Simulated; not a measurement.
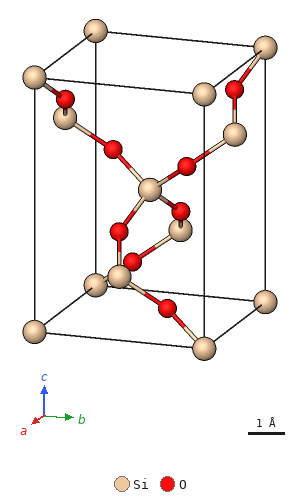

Normal modes of solid SiO$_{2}$, space group I-42d (No. 122), at the zone centre. A ball-and-stick model of the conventional cell (2 times the calculation's cell), seen slightly off an axis. Lengths and directions refer to the drawn axes.

All numbers below come from an electronic-structure code, DFT PBE, scalar-relativistic, plane waves, PAW.

Input file:
```yaml
crystal:
  lattice:
    - [-2.5148596363, 2.5148596363, 3.6880495083]
    - [2.5148596363, -2.5148596363, 3.6880495083]
    - [2.5148596363, 2.5148596363, -3.6880495083]
  atoms:
    - { symbol: Si, position: [0.0, 0.0, 0.0] }
    - { symbol: Si, position: [0.75, 0.25, 0.5] }
    - { symbol: O, position: [0.9666561553, 0.625, 0.8416561553] }
    - { symbol: O, position: [0.375, 0.2166561553, 0.3416561553] }
    - { symbol: O, position: [0.7833438447, 0.125, 0.1583438447] }
    - { symbol: O, position: [0.875, 0.0333438447, 0.6583438447] }
basis:
  ecutwfc: 420
kpoints:
  mp_grid: { grid: [8, 8, 8] }
hamiltonian:
  xc: pbe
scf:
  occupations: { method: fixed }
output:
  eigenvalues: true
phonons:
  method: dfpt
  dielectric: true
  rigid_motions: translations
  eigenvectors: true
  qmesh: [4, 4, 4]
  temperatures: { t_max: 1000, t_step: 100 }
  qpath:
    path:
      - [[0.0, 0.0, 0.0], [0.0, 0.0, 0.5], [0.25, 0.25, 0.25], [0.0, 0.5, 0.0], [0.0, 0.0, 0.0], [0.5, 0.5, -0.5], [0.36624493, 0.63375507, -0.36624493]]
      - [[-0.36624493, 0.36624493, 0.36624493], [0.0, 0.0, 0.0]]
      - [[0.0, 0.0, 0.5], [-0.23248986, 0.23248986, 0.5]]
      - [[0.5, 0.5, -0.23248986], [0.5, 0.5, -0.5]]
    npoints: 8
```

Run as
```bash
dft run input.yaml --threads 4 --pin off --max-ram 12288MiB --backend cpu --events-out ev --progress --plain --runs-dir out
```

Frequencies are those without the non-analytic (LO–TO) term.

### Which optical modes does it have, at what frequencies, and is it stable there?

The calculation's cell holds 6 atoms, so there are 15 optical modes, in 11 levels. The optical modes span 4E + A₁ + 2A₂ + 2B₁ + 2B₂. No level is unstable.

```tsv
level	symmetry	frequency (cm⁻¹)	activity
1	E	128	infrared- and Raman-active
2	A₁	300	Raman-active
3	A₂	353	silent
4	B₁	405	Raman-active
5	B₂	419	infrared- and Raman-active
6	E	441	infrared- and Raman-active
7	B₁	739	Raman-active
8	E	751	infrared- and Raman-active
9	B₂	1035	infrared- and Raman-active
10	E	1043	infrared- and Raman-active
11	A₂	1093	silent
```

The modes drawn as arrows (one member of each degenerate set), 6 of the levels:

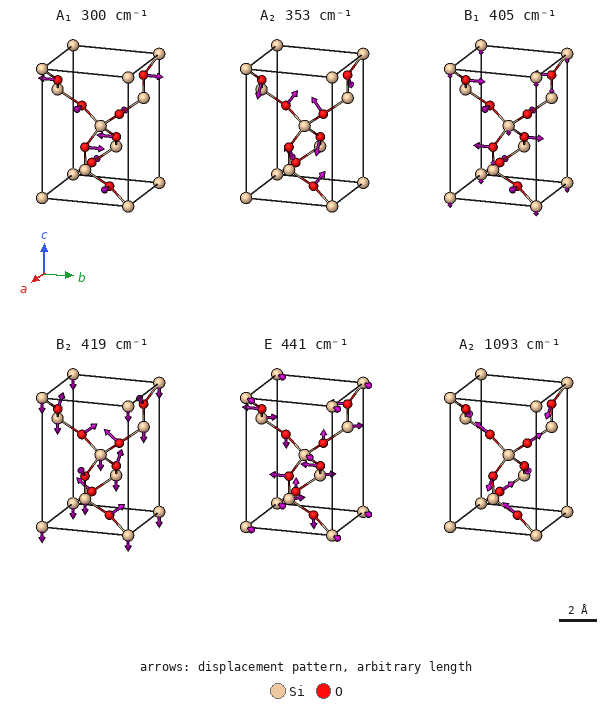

Time and hardware: the PBE phonon run behind this needed 36 min (wall time) on 4 threads of Arm Neoverse V2, with a peak memory of 2.4 GiB. The host was shared, and the program was a development build.
